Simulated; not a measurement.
LiPb: several calculations on one system

**1. Relaxation**

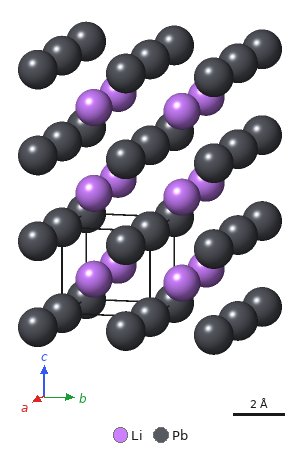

Crystalline LiPb (set up in P4/mmm), before the relaxation. Style: spheres-only. Shown: the cell of the calculation, repeated 2 × 2 × 3 with one cell outlined, slightly off an axis.

Case: biaxial strain in the a-b plane of +3.0 %; c and atoms relaxed.

These are results of an electronic-structure code, DFT PBEsol, scalar-relativistic, plane waves, PAW, not measurements.

Input file:
```yaml
crystal:
  lattice:
    - [3.6205477312, 0.0, 0.0]
    - [0.0, 3.6205477312, 0.0]
    - [0.0, 0.0, 3.4518231767]
  atoms:
    - { symbol: Li, position: [0.5, 0.5, 0.5] }
    - { symbol: Pb, position: [0.0, 0.0, 0.0] }
basis:
  ecutwfc: 420
kpoints:
  mp_grid: { grid: [14, 14, 14] }
hamiltonian:
  xc: pbesol
scf:
  occupations: { method: gaussian, width: 0.1 }
output:
  forces: true
  stress: true
  eigenvalues: true
relax:
  adjacent_minimum: "off"
  f_tol: 0.008
  max_steps: 40
  cell: { stress_tol: 0.015, fix: [a, b, gamma] }
```

Run as
```bash
dft run input.yaml --threads 1 --pin off --max-ram 2560MiB --backend cpu --events-out ev --progress --plain --runs-dir out
```

What does the optimiser find from here?

Answer. The atoms keep their places relative to the cell (all moves are under 0.005 Å). The drawn cell changes as follows: a = b unchanged at 3.621 Å, c 3.452 → 3.434 Å (−0.5 %); the volume changes by −0.5 %. Some distances before and after: Pb2–Pb2 3.452 → 3.434 Å, Li1–Pb2 3.088 → 3.083 Å. The space group stays P4/mmm (No. 123). Over 2 accepted moves (3 points after the start) the energy falls by 0.1 meV per atom. All forces vanish by symmetry, so only the cell relaxes. The pressure goes from −1.37 to −1.20 GPa. The SCF was repeated once at an unchanged geometry on a basis and grid sized afresh for the cell, which shifted the energy by less than 0.05 meV per atom at most. The run took 43 s on 1 thread of Arm Neoverse V1 (shared host), peak memory 0.45 GiB.

**2. Relaxation**

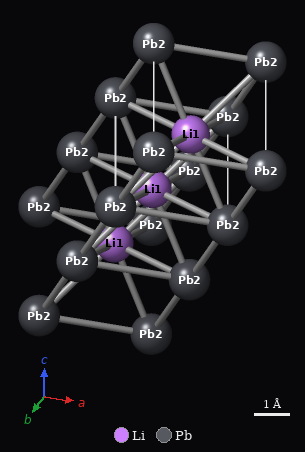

This is the input geometry for a relaxation of solid LiPb (set up in P4/mmm). Style: ball-and-stick. Shown: the cell of the calculation, repeated 1 × 3 × 1 with one cell outlined, from a free direction.

Case: biaxial strain in the a-b plane of -3.0 %; c and atoms relaxed.

Theory: DFT PBEsol, scalar-relativistic, plane waves, PAW.

The input:
```yaml
crystal:
  lattice:
    - [3.4096420381, 0.0, 0.0]
    - [0.0, 3.4096420381, 0.0]
    - [0.0, 0.0, 3.5783665926]
  atoms:
    - { symbol: Li, position: [0.5, 0.5, 0.5] }
    - { symbol: Pb, position: [0.0, 0.0, 0.0] }
basis:
  ecutwfc: 420
kpoints:
  mp_grid: { grid: [14, 14, 14] }
hamiltonian:
  xc: pbesol
scf:
  occupations: { method: gaussian, width: 0.1 }
output:
  forces: true
  stress: true
  eigenvalues: true
relax:
  adjacent_minimum: "off"
  f_tol: 0.008
  max_steps: 40
  cell: { stress_tol: 0.015, fix: [a, b, gamma] }
```

Launched with:
```bash
dft run input.yaml --threads 1 --pin off --max-ram 2560MiB --backend cpu --events-out ev --progress --plain --runs-dir out
```

### Where does the relaxation end?

The atoms keep their places relative to the cell (all moves are under 0.005 Å). The drawn cell changes as follows: a = b unchanged at 3.410 Å, c 3.578 → 3.617 Å (+1.1 %); the volume changes by +1.1 %. Some distances before and after: Li1–Pb2 3.002 → 3.014 Å. The space group stays P4/mmm (No. 123). The energy falls by 0.3 meV per atom in 2 accepted moves (3 points after the start). All forces vanish by symmetry, so only the cell relaxes. The pressure goes from 1.65 to 1.22 GPa. At 1 point the geometry stayed and the basis and grid were re-selected for the new cell (energy shift of less than 0.05 meV per atom at most each time).

After the run, drawn alike:

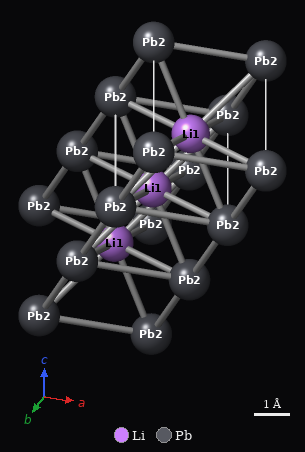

**3. Series**

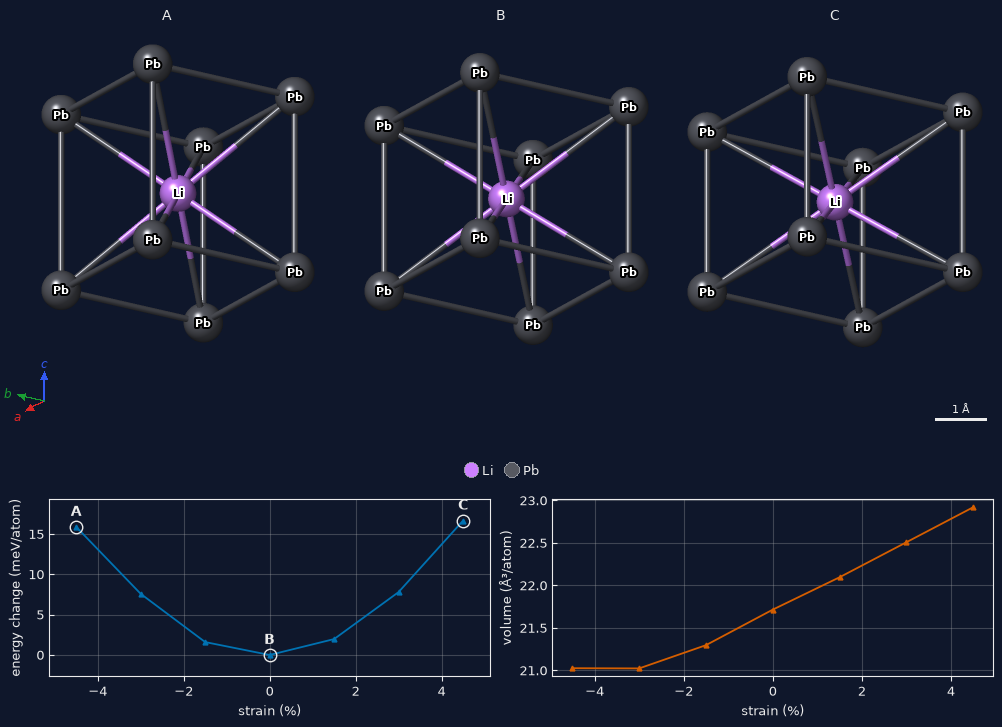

Members of a series of calculations on solid LiPb (set up in Pm-3m), marked on the first curve. Style: ball-and-stick. Shown: the cell of the calculation, from a free direction.

Theory: DFT PBEsol, scalar-relativistic, plane waves, PAW. Set-up: plane-wave cutoff 420 eV; k-point mesh 14 × 14 × 14; occupations gaussian; smearing width 0.1 eV; no spin polarisation.

**Which kind of strain is it, and how does the structure respond?**

Biaxial strain in the a–b plane, c and atoms relaxed. A (strain −4.5 %): energy change 15.9 meV/atom, volume 21.03 Å³ per atom. B (strain 0.0 %): energy change 0.0 meV/atom, volume 21.72 Å³ per atom. C (strain 4.5 %): energy change 16.7 meV/atom, volume 22.92 Å³ per atom. The rest compares A with C. Cell: a = b 3.357 → 3.673 Å (+9.4 %), c 3.732 → 3.397 Å (−9.0 %). Volume +9.0 %. Near-neighbour distances before and after: Pb–Pb 3.732 → 3.397 Å, Pb–Pb 3.357 → 3.673 Å, Li–Pb 3.019 → 3.104 Å.
